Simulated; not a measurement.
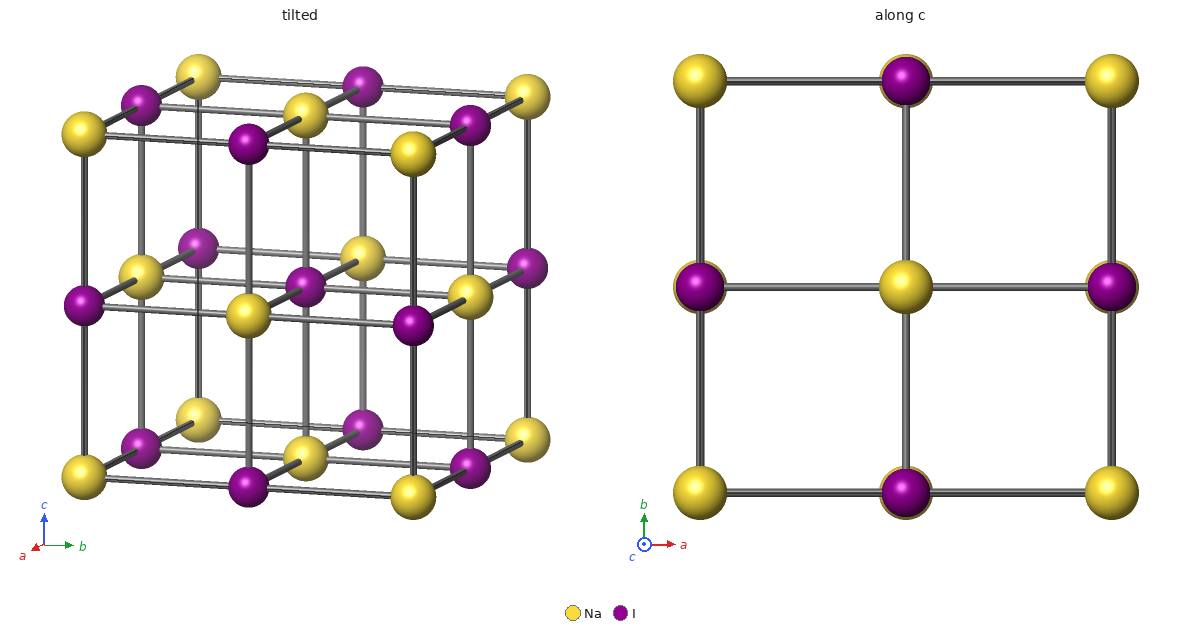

Crystal structure, ball-and-stick style, seen slightly off an axis and along the c axis. The edges of the conventional unit cell are marked. Cell: a = 6.459 Å, b = 6.459 Å, c = 6.459 Å, α = 90.00°, β = 90.00°, γ = 90.00°.

Summary of the structure:

- It has the composition NaI.
- The atoms follow space group Fm-3m (No. 225); the Bravais lattice is face-centred cubic.
- The structure type is rock salt (NaCl type).
- The cell has 8 atoms, namely 4 Na, 4 I.
- Na is coordinated by six I in an octahedral arrangement at about 3.2 Å. Each I atom has six Na in an octahedral arrangement at about 3.2 Å around it.
- The bonds build a three-dimensional framework.

Source of the structure: a structure as deposited in the Crystallography Open Database. Earlier steps of the study may have refined or changed the cell and positions. A calculation with the program used it as input.

The run behind this (2 atoms in its input) took 32 s of wall time on 4 threads of Arm Neoverse N1, with a peak memory of 0.71 GiB. The host was shared, so the time is rough. The program was a development build.
